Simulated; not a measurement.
# CoSi: single-point calculation (part 1 of 2)

The run: single-point calculation of CoSi (Pm-3m, 4 atoms in the cell). Method and program: DFT, PBE, PAW with the program's default frozen-core files, scalar-relativistic, spin-polarised.

The structure derives from a Materials Project entry. It belongs to a series of runs on one base structure; here: moments start +-, PAW files.

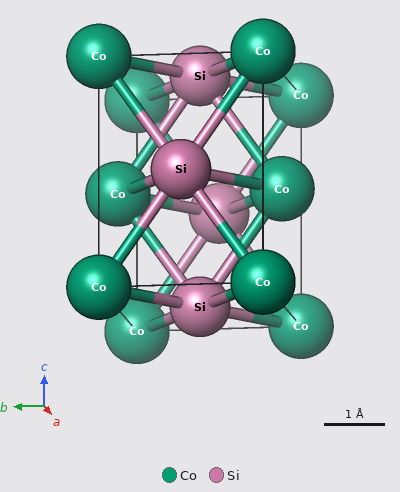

*The input geometry (ball-and-stick view of the cell of the calculation, seen at an oblique angle).*

Near neighbours in the crystal (not all of them lie inside the picture): Co has 8 Si at 2.41 Å; Si has 8 Co at 2.41 Å.

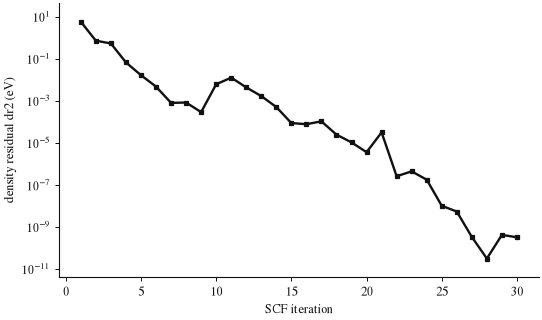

*Convergence of the self-consistent field: density residual dr2 against the SCF iteration.*

The residual falls unevenly and jumps up by a factor of two or more 4 times on the way down.

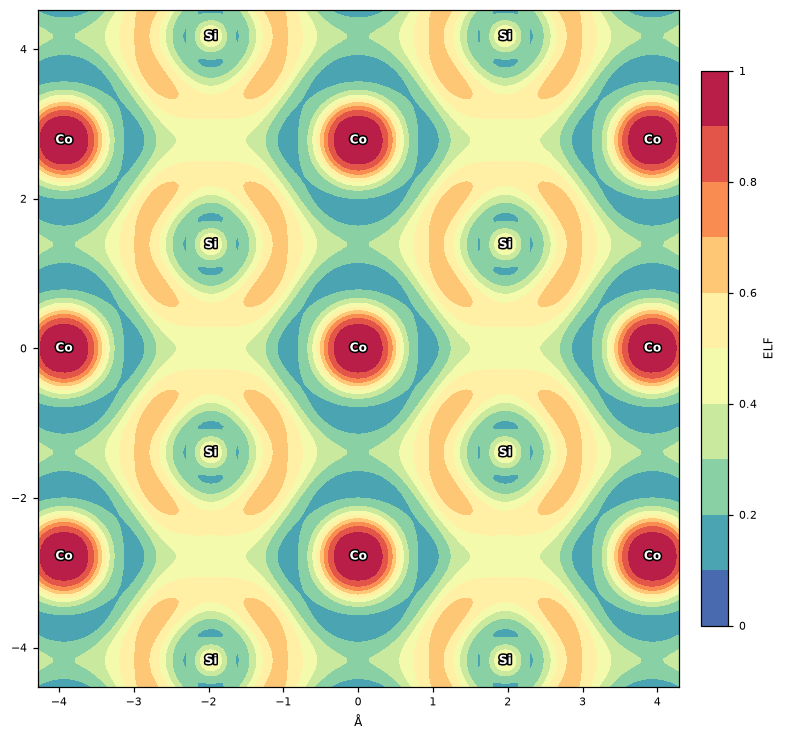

*Electron localisation function on the (001) plane of the calculation cell.*

The section cuts through Co and Si sites. Co–Si (2.41 Å): the ELF is about 0.45 at the midpoint. The strong features right at Co lie inside the PAW spheres (semicore, d or f shells) and say nothing about bonding. The fields are those of the smooth PAW valence density.

The input and output of the run follow.

Input file:
```yaml
crystal:
  lattice:
    - [0.0, 2.781334, 2.781334]
    - [2.781334, 0.0, 0.0]
    - [0.0, 2.781334, -2.781334]
  atoms:
    - { symbol: Co, position: [0.0, 0.0, 0.0], spin: 0.6 }
    - { symbol: Co, position: [0.5, 0.0, 0.5], spin: -0.6 }
    - { symbol: Si, position: [0.5, 0.5, 0.0] }
    - { symbol: Si, position: [0.0, 0.5, 0.5] }
magnetization:
  spin_polarized: true
kpoints:
  mp_grid: { grid: [9, 13, 9] }
scf:
  occupations: { method: fermi_dirac, width: 0.03 }
  lower_state_search: "off"
hamiltonian:
  xc: pbe
  pseudopotentials: { kind: paw }
output:
  forces: true
  stress: true
  eigenvalues: true
  populations: true
  write_density: true
  write_potential: true
  elf: true
  volumetric_format: npy
```

Run as:
```bash
dft run input.yaml --threads 2 --pin off --max-ram 6144MiB --backend cpu --events-out ev --progress --plain --runs-dir out
```

What the program printed:
```
Engine: dft, x86_64-unknown-linux-gnu
Pseudopotentials: kind: paw
Pseudopotential: Co, paw, valence charge 17, recommended cutoff 420 eV (normal), Co.paw
Pseudopotential: Si, paw, valence charge 4, recommended cutoff 420 eV (normal), Si.paw
Functional definition: PBE
  parameter kappa = 0.804
  parameter beta = 0.06672455060314922
  exchange = pbe_x(kappa = kappa, mu = beta*pi^2/3)
  correlation = pbe_c(beta = beta)
Crystal: 4 atoms, lattice volume = 43.032 Å³
Basis set: ecut = 420 eV, 865 PW (Γ), exchange–correlation on 54×40×54 points (8 copies of the dense FFT grid, shifted against one another)
Bands: 26, of which v1, the nominal top of the filled ones, is band 21 counted from 1 (20 counted from 0)
Symmetry: 16 space group operations
Space group: P4/mmm (ITA 123), of the structure as read, at distance tolerance 3.5e-5 Å
Magnetic group: BNS 123.349 (UNI 1009), of the structure as read, at distance tolerance 3.5e-5 Å
k-points: 105 of 1053
Non-local potential: Co, projectors of the file, l = 0: 3, l = 1: 2, l = 2: 3, l = 3: 1
Non-local potential: Si, projectors of the file, l = 0: 2, l = 1: 2, l = 2: 2
PAW form: soft (Blöchl's): semilocal exchange-correlation on the pseudo side does not see the compensation charge
PAW one-centre angular grid: Co, 590 points (default); XC on 64 Gauss nodes
PAW one-centre angular grid: Si, 110 points (default); XC on 64 Gauss nodes
Initial density: superposition of atomic densities (chi_scale 0.1, normalization cell)
Starting moments: Σ|m| = 1.2 μB on 2 of 4 sites
Starting magnetic order: antiferromagnet; a translation exchanges its spin sublattices: spin-degenerate at every k-point
Initial wavefunctions: pseudopotential atomic-orbital guess
Functional: x = pbe(κ = 0.804, μ = 0.2195149727645171), c = pbe(β = 0.06672455060314922)
the translation (0.5, 0, 0.5) carries every atom to within crystal.symmetry.tolerance of an atom of its element with the starting moment reversed, but both spin channels are solved: the dense FFT box has an odd point count along it
```

Time and hardware: the run behind this (4 atoms in its input) took 18 s on 2 threads of AMD EPYC 7R43 (Zen 3), with a peak memory of 0.52 GiB. The host was shared, so the time is rough. The program was a development build.
